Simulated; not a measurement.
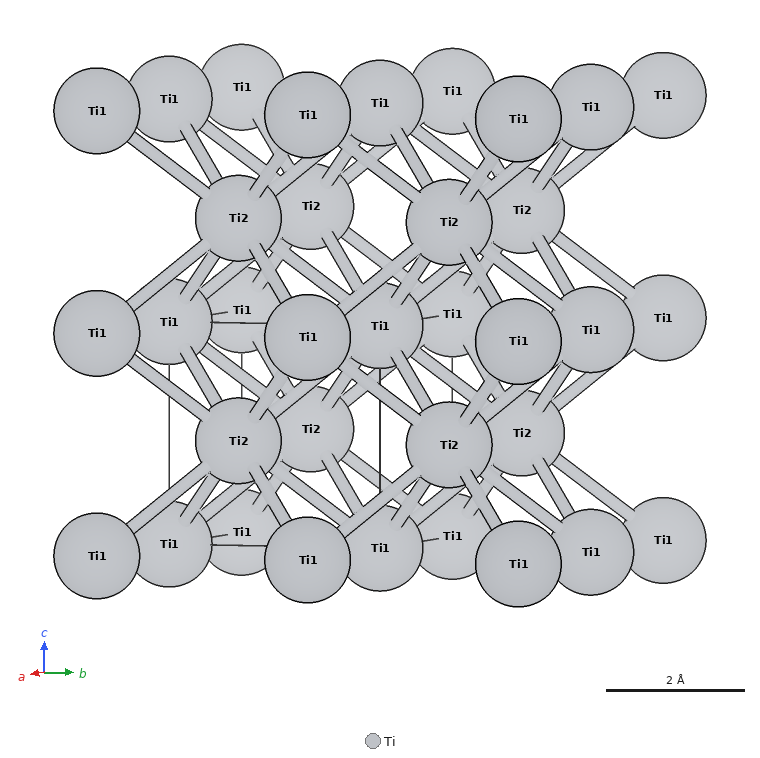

Fig. 1: The structure as given in the input (ball-and-stick view of the cell of the calculation, repeated 2 × 2 × 2, seen at an oblique angle; atoms are numbered from 1 in the order of the input). An atom can appear more than once, as a periodic image. Near neighbours in the periodic cell (some may lie outside the picture): Ti has 8 Ti at 2.82 Å.

**Ti: a changed input and its effect**

System: Ti (Im-3m, 2 atoms in the cell).
Method of run 1: DFT r2SCAN, scalar-relativistic, plane waves, PAW, no spin polarisation.

The structure derives from an entry of the Crystallography Open Database. Text and figures count atoms from 1; the logs count them from 0 in places.

**The input, run 1**
```yaml
crystal:
  lattice:
    - [3.2517897408, 0.0, 0.0]
    - [0.0, 3.2517897408, 0.0]
    - [0.0, 0.0, 3.2517897408]
  atoms:
    - { symbol: Ti, position: [0.0, 0.0, 0.0] }
    - { symbol: Ti, position: [0.5, 0.5, 0.5] }
basis:
  ecutwfc: 500
kpoints:
  mp_grid: { grid: [16, 16, 16] }
hamiltonian:
  xc: r2scan
scf:
  occupations: { method: gaussian, width: 0.1 }
output:
  forces: true
  stress: true
  eigenvalues: true
```

Launched with:
```bash
dft run input.yaml --threads 1 --pin off --max-ram 2560MiB --backend cpu --events-out ev --progress --plain --runs-dir out
```

Hardware: 1 thread of Arm Neoverse V2, 24 GiB of memory available, shared host.

**Output, shortened to warnings, some set-up lines, iterations and results (run 1)**
```
Basis set: ecut = 500 eV, 895 PW (Γ), exchange–correlation on 96×96×96 points (64 copies of the dense FFT grid, shifted against one another)
Symmetry: 96 space group operations
k-points: 165 of 4096
Initial density: superposition of atomic densities (neutral atoms: chi_scale 0, normalization atom), corrected by the library's trained network
[...]
SCF iter   1: F=—  HF=-5008.433932 eV  |F-HF|=—  |Δ(HF+E_count)|=         —  Δρ=1.45e-2  dr2=6.23e-2  dr2_τ=1.39e-2  ethr=1.77e-3  ⟨swp⟩=3.5  Hψ=11388  notcnv=0
SCF iter   2: F=—  HF=-5008.476999 eV  |F-HF|=—  |Δ(HF+E_count)|=   4.31e-2  Δρ=4.75e-3  dr2=6.64e-3  dr2_τ=6.24e-4  ethr=2.60e-4  ⟨swp⟩=2.3  Hψ=5993  notcnv=0  defer=36
SCF iter   3: F=—  HF=-5008.477417 eV  |F-HF|=—  |Δ(HF+E_count)|=   4.18e-4  Δρ=1.34e-3  dr2=2.54e-4  dr2_τ=8.59e-5  ethr=2.77e-5  ⟨swp⟩=3.0  Hψ=4857  notcnv=0  defer=36
SCF iter   4: F=—  HF=-5008.477824 eV  |F-HF|=—  |Δ(HF+E_count)|=   4.07e-4  Δρ=4.55e-4  dr2=3.42e-5  dr2_τ=3.45e-6  ethr=1.06e-6  ⟨swp⟩=2.0  Hψ=4221  notcnv=0  defer=36
SCF iter   5: F=—  HF=-5008.477871 eV  |F-HF|=—  |Δ(HF+E_count)|=   4.73e-5  Δρ=4.97e-5  dr2=5.55e-7  dr2_τ=1.66e-8  ethr=1.43e-7  ⟨swp⟩=2.4  Hψ=4474  notcnv=0  defer=36
SCF iter   6: F=-5008.477871 eV  HF=-5008.477871 eV  |F-HF|=8.89e-9  |Δ(HF+E_count)|=   2.69e-7  Δρ=1.02e-5  dr2=3.04e-8  dr2_τ=5.80e-10  ethr=4.17e-10  ⟨swp⟩=5.6  Hψ=10825  …
SCF 1 converged in 6 iterations: F = -5008.477871 eV  dr2 = 3.04e-8
SCF converged after 6 iterations
Free energy (F): -5008.477871 eV
Harris-Foulkes:  -5008.477871 eV  (|F-HF|=8.89e-9)
Internal energy: -5008.456125 eV  (E = F + TS)
E sigma→0 (E₀):  -5008.466998 eV
Entropy (-TS):   -0.021746 eV (-10.873 meV/atom)
Fermi energy:    13.292224 eV
--- Per-component energies (eV) ---
  E_band       = -336.238685
  E_kinetic    = 545.595025
  E_local      = -1608.262174  (includes V_loc(G=0)·N_el)
  E_nonlocal   = 15.182326
  E_hartree    = 659.567483
  E_xc         = -185.647291
  E_vxc        = -265.425908  (∫ρ·V_xc dr)
  E_paw        = -2113.776942  (= ΣΔE_a)
  E_vpaw       = -360.771326  (= ΣTr[D̂ρ^β])
  E_aug_tail   = 0.000180  (compensation charges beyond the density's cutoff)
  E_vtau       = 18.301187  (kinetic-family band-sum trace: ∫τ·v_τ [+ j·A + Jᵃ·Aᵃ] dr)
  E_ewald      = -2320.607818
  E_core_change = -0.506914  (= ΣΔE_core)
  E_smearing   = -0.021746  (= −TS)
  E_closure    = 0.000000  (closes the sum)
  Σ components = -5008.477871   (vs F -5008.477871, Δ=0.00e0)
--- Forces (eV/Å), atoms counted from 1 ---
  atom   1  Ti     0.00000000    -0.00000000     0.00000000
  atom   2  Ti     0.00000000    -0.00000000     0.00000000
  max |Σ_I F_I| component: 5.38e-29 eV/Å
--- Stress (GPa, compression-positive) ---
        0.015274      -0.000000       0.000000
       -0.000000       0.015274      -0.000000
        0.000000      -0.000000       0.015274
  P = ⅓ Tr σ = 0.0153 GPa (0.153 kbar)
```

The input of run 2 differs as follows (lines with − go, lines with + come):
```diff
-    - [3.2517897408, 0.0, 0.0]
-    - [0.0, 3.2517897408, 0.0]
-    - [0.0, 0.0, 3.2517897408]
+    - [3.349343433, 0.0, 0.0]
+    - [0.0, 3.349343433, 0.0]
+    - [0.0, 0.0, 3.349343433]
```

What does this change do to the results?

With the same functional and potentials, run 2 lies 44.8 meV per atom higher. The pressure goes from 0.02 to −8.46 GPa. The volume per atom goes from 17.19 to 18.79 Å³. The number of SCF iterations is the same. The plane waves at Γ go from 895 to 949.

**Output, shortened to warnings, some set-up lines, iterations and results (run 2)**
```
Basis set: ecut = 500 eV, 949 PW (Γ), exchange–correlation on 100×100×100 points (64 copies of the dense FFT grid, shifted against one another)
Symmetry: 96 space group operations
k-points: 165 of 4096
Initial density: superposition of atomic densities (neutral atoms: chi_scale 0, normalization atom), corrected by the library's trained network
[...]
SCF iter   1: F=—  HF=-5008.365249 eV  |F-HF|=—  |Δ(HF+E_count)|=         —  Δρ=1.53e-2  dr2=8.17e-2  dr2_τ=1.05e-2  ethr=1.77e-3  ⟨swp⟩=3.5  Hψ=11327  notcnv=0
SCF iter   2: F=—  HF=-5008.387493 eV  |F-HF|=—  |Δ(HF+E_count)|=   2.22e-2  Δρ=4.39e-3  dr2=6.84e-3  dr2_τ=7.74e-4  ethr=3.41e-4  ⟨swp⟩=2.7  Hψ=6172  notcnv=0  defer=36
SCF iter   3: F=—  HF=-5008.387814 eV  |F-HF|=—  |Δ(HF+E_count)|=   3.22e-4  Δρ=1.37e-3  dr2=3.03e-4  dr2_τ=9.59e-5  ethr=2.85e-5  ⟨swp⟩=2.6  Hψ=4103  notcnv=0  defer=36
SCF iter   4: F=—  HF=-5008.388316 eV  |F-HF|=—  |Δ(HF+E_count)|=   5.02e-4  Δρ=4.21e-4  dr2=3.24e-5  dr2_τ=3.59e-6  ethr=1.26e-6  ⟨swp⟩=2.0  Hψ=4268  notcnv=0  defer=36
SCF iter   5: F=—  HF=-5008.388361 eV  |F-HF|=—  |Δ(HF+E_count)|=   4.47e-5  Δρ=4.74e-5  dr2=6.02e-7  dr2_τ=2.01e-8  ethr=1.35e-7  ⟨swp⟩=2.6  Hψ=4579  notcnv=0  defer=36
SCF iter   6: F=-5008.388361 eV  HF=-5008.388361 eV  |F-HF|=3.12e-9  |Δ(HF+E_count)|=   1.76e-7  Δρ=8.61e-6  dr2=2.12e-8  dr2_τ=3.75e-10  ethr=4.17e-10  ⟨swp⟩=5.7  Hψ=10925  …
SCF 1 converged in 6 iterations: F = -5008.388361 eV  dr2 = 2.12e-8
SCF converged after 6 iterations
Free energy (F): -5008.388361 eV
Harris-Foulkes:  -5008.388361 eV  (|F-HF|=3.12e-9)
Internal energy: -5008.363886 eV  (E = F + TS)
E sigma→0 (E₀):  -5008.376124 eV
Entropy (-TS):   -0.024475 eV (-12.237 meV/atom)
Fermi energy:    11.947872 eV
--- Per-component energies (eV) ---
  E_band       = -371.495301
  E_kinetic    = 540.823936
  E_local      = -1703.952213  (includes V_loc(G=0)·N_el)
  E_nonlocal   = 14.771046
  E_hartree    = 690.635357
  E_xc         = -184.144021
  E_vxc        = -263.159941  (∫ρ·V_xc dr)
  E_paw        = -2112.973962  (= ΣΔE_a)
  E_vpaw       = -359.412702  (= ΣTr[D̂ρ^β])
  E_aug_tail   = 0.000183  (compensation charges beyond the density's cutoff)
  E_vtau       = 18.158210  (kinetic-family band-sum trace: ∫τ·v_τ [+ j·A + Jᵃ·Aᵃ] dr)
  E_ewald      = -2253.017299
  E_core_change = -0.506914  (= ΣΔE_core)
  E_smearing   = -0.024475  (= −TS)
  E_closure    = 0.000000  (closes the sum)
  Σ components = -5008.388361   (vs F -5008.388361, Δ=0.00e0)
--- Forces (eV/Å), atoms counted from 1 ---
  atom   1  Ti    -0.00000000    -0.00000000    -0.00000000
  atom   2  Ti     0.00000000     0.00000000    -0.00000000
  max |Σ_I F_I| component: 2.74e-30 eV/Å
--- Stress (GPa, compression-positive) ---
       -8.462844      -0.000000       0.000000
       -0.000000      -8.462844      -0.000000
        0.000000      -0.000000      -8.462844
  P = ⅓ Tr σ = -8.4628 GPa (-84.628 kbar)
```

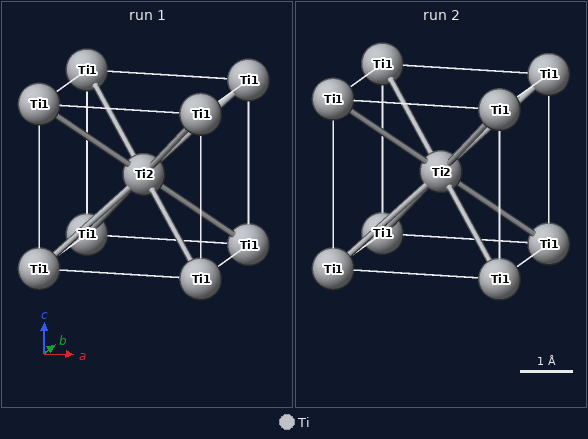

Fig. 2: The two input geometries at one scale (ball-and-stick view of the cell of the calculation, seen slightly off an axis). The atoms keep their places relative to the cell (all moves are under 0.005 Å). Cell: a = b = c 3.252 → 3.349 Å (+3.0 %). Volume +9.3 %. Among the contacts that change: Ti1–Ti2 2.816 → 2.901 Å.

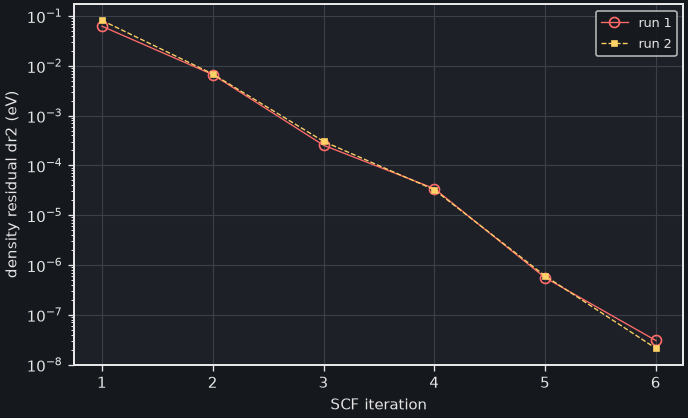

Fig. 3: Convergence of the two runs: density residual dr2 against the SCF iteration. Run 1 takes 6 iterations in all, and run 2 takes 6.

**The two runs side by side**

| quantity | run 1 | run 2 |
| --- | --- | --- |
| outcome | converged | converged |
| free energy per atom (eV) | −2504.2389 | −2504.1942 |
| energy per atom, smearing taken to zero (eV) | −2504.2335 | −2504.1881 |
| gap on the mesh (eV) | 0.00 | 0.00 |
| pressure (GPa) | 0.02 | −8.46 |
| volume per atom (Å³) | 17.19 | 18.79 |
| largest force (eV/Å) | 0.000 | 0.000 |
| SCF iterations | 6 | 6 |
| irreducible k-points | 165 | 165 |
| plane waves at Γ | 895 | 949 |
| wall time (shared host) | 8.2 s | 11 s |

For run 2: The cell is under a tension of 8.5 GPa at this level, so it is not at its volume of zero pressure.
